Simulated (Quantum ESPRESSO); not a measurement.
## A series of single points on SiO2

System: SiO2 (P4₃2₁2, 12 atoms in the cell).
Method: Kohn-Sham DFT of a periodic cell, LDA, GBRV 1.5 LDA, no spin polarisation (Quantum ESPRESSO 7.5).

The 7 runs differ only in the geometry, by an even scaling of the cell at fixed fractional positions. The structure derives from a Materials Project entry.

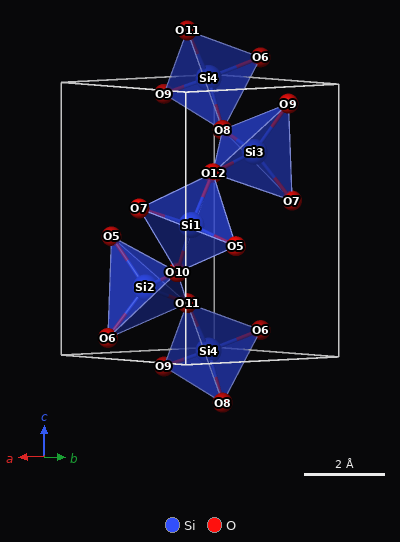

Figure 1. The structure of run 4 (polyhedral view of the cell of the calculation, seen at an oblique angle; polyhedra are completed across the faces of the cell; atoms are numbered from 1 in the order of the input).

**Input of run 4**
```
&CONTROL
  calculation = 'scf'
  prefix = 'pwscf'
  outdir = './tmp'
  pseudo_dir = './pseudo'
  tprnfor = .true.
  tstress = .true.
  disk_io = 'nowf'
/
&SYSTEM
  ibrav = 0
  nat = 12
  ntyp = 2
  ecutwfc = 45
  ecutrho = 360
  nbnd = 43
  occupations = 'smearing'
  smearing = 'fd'
  degauss = 0.00367493
/
&ELECTRONS
  conv_thr = 2.4d-09
  electron_maxstep = 120
  mixing_beta = 0.5
/
ATOMIC_SPECIES
Si    28.0850 si_lda_v1.uspp.F.UPF
O     15.9990 o_lda_v1.2.uspp.F.UPF
CELL_PARAMETERS angstrom
   4.9755888200    0.0000000000    0.0000000000
   0.0000000000    4.9755888200    0.0000000000
   0.0000000000    0.0000000000    6.9008894400
ATOMIC_POSITIONS crystal
Si     0.8032465600    0.8032465600    0.5000000000
Si     0.6967534400    0.3032465600    0.2500000000
Si     0.3032465600    0.6967534400    0.7500000000
Si     0.1967534400    0.1967534400    0.0000000000
O      0.7617576300    0.1103870700    0.4320415600
O      0.8896129300    0.2382423700    0.0679584400
O      0.1103870700    0.7617576300    0.5679584400
O      0.2617576300    0.3896129300    0.8179584400
O      0.2382423700    0.8896129300    0.9320415600
O      0.7382423700    0.6103870700    0.3179584400
O      0.3896129300    0.2617576300    0.1820415600
O      0.6103870700    0.7382423700    0.6820415600
K_POINTS automatic
6 6 4 0 0 0
```

Command:
```bash
OMP_NUM_THREADS=1 mpirun -n 2 pw.x -nk 2 -in pw.in > pw.out
```

Lattice vectors (Å) and fractional positions of run 4:
```
   4.975589    0.000000    0.000000
   0.000000    4.975589    0.000000
   0.000000    0.000000    6.900889
Si  0.803247  0.803247  0.500000
Si  0.696753  0.303247  0.250000
Si  0.303247  0.696753  0.750000
Si  0.196753  0.196753  0.000000
O   0.761758  0.110387  0.432042
O   0.889613  0.238242  0.067958
O   0.110387  0.761758  0.567958
O   0.261758  0.389613  0.817958
O   0.238242  0.889613  0.932042
O   0.738242  0.610387  0.317958
O   0.389613  0.261758  0.182042
O   0.610387  0.738242  0.682042
```

Run 5 differs from it as follows:
```diff
-   4.9755888200    0.0000000000    0.0000000000
-   0.0000000000    4.9755888200    0.0000000000
-   0.0000000000    0.0000000000    6.9008894400
+   5.0085406996    0.0000000000    0.0000000000
+   0.0000000000    5.0085406996    0.0000000000
+   0.0000000000    0.0000000000    6.9465920265
```

**Results, with one run withheld**

```tsv
run	volume per atom (Å³)	free energy per atom, from the lowest run given (meV)	pressure (GPa)	gap on the mesh (eV)
1	13.383	24.28	10.72	5.81
2	13.667	8.97	6.30	5.71
3	13.952	1.11	2.32	5.61
4	14.237	0.00	−1.28	5.51
5	14.522	?	?	?
6	14.806	15.44	−7.46	5.28
7	15.091	30.86	−10.10	5.16
```

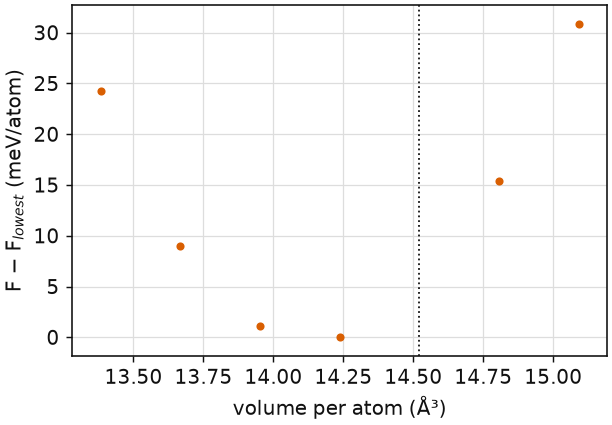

Figure 2. Free energy per atom of the runs given; the dotted line marks run 5.

Fit the runs given and predict run 5.

A cubic polynomial in V^(−2/3) (the Birch–Murnaghan form), fitted to the 6 runs given, misses them by under 0.01 meV per atom. With x = V^(−2/3) − 0.17079 Å⁻², it reads F = −0.31262 − 243.11 x + 5.9694e+05 x² + 2.9134e+05 x³ (meV per atom). At run 5 it gives 5.00 meV per atom, and the run itself gives 4.97. The slope of the fit gives a pressure −dF/dV of −4.40 GPa there, and the run prints −4.53 GPa. The two needn't agree exactly: the fit is approximate, and the printed stress carries an error of its own. The fit has its minimum at 14.143 Å³ per atom, where V d²F/dV² gives 176 GPa. Cell shape and fractional positions are held, so this is the stiffness under even scaling; the relaxed bulk modulus wasn't computed. The gap on the mesh goes, without turning, from 5.81 eV in run 1 to 5.16 eV in run 7; run 5 has 5.40 eV. These are gaps of this functional on this mesh, which can miss the band edges; they aren't the measured gap.

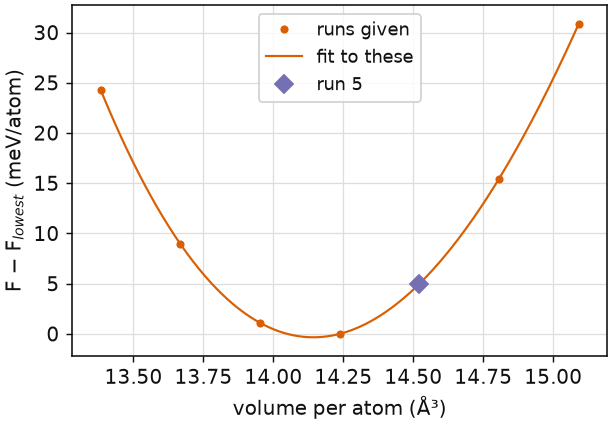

Figure 3. The fit and the withheld run.

**Some lines of the output (run 5)**
```
[...]
     total energy              =    -297.21191839 Ry
     total energy              =    -298.12044355 Ry
     total energy              =    -298.15769319 Ry
     total energy              =    -298.16247962 Ry
     total energy              =    -298.16263029 Ry
     total energy              =    -298.16299365 Ry
     total energy              =    -298.16301354 Ry
     total energy              =    -298.16301361 Ry
     total energy              =    -298.16301362 Ry
     the Fermi energy is     4.7798 ev
!    total energy              =    -298.16301362 Ry
     The total energy is F=E-TS. E is the sum of the following terms:
     Computing stress (Cartesian axis) and pressure
          total   stress  (Ry/bohr**3)                   (kbar)     P=      -45.28
```

Run times: 7 timed runs behind this (LDA single point; inputs of 12 atoms) needed 97 s to 2 min of wall time each (median 1.9 min), on 2 MPI ranks of Arm Neoverse V1. The hosts were shared, so the times are rough.
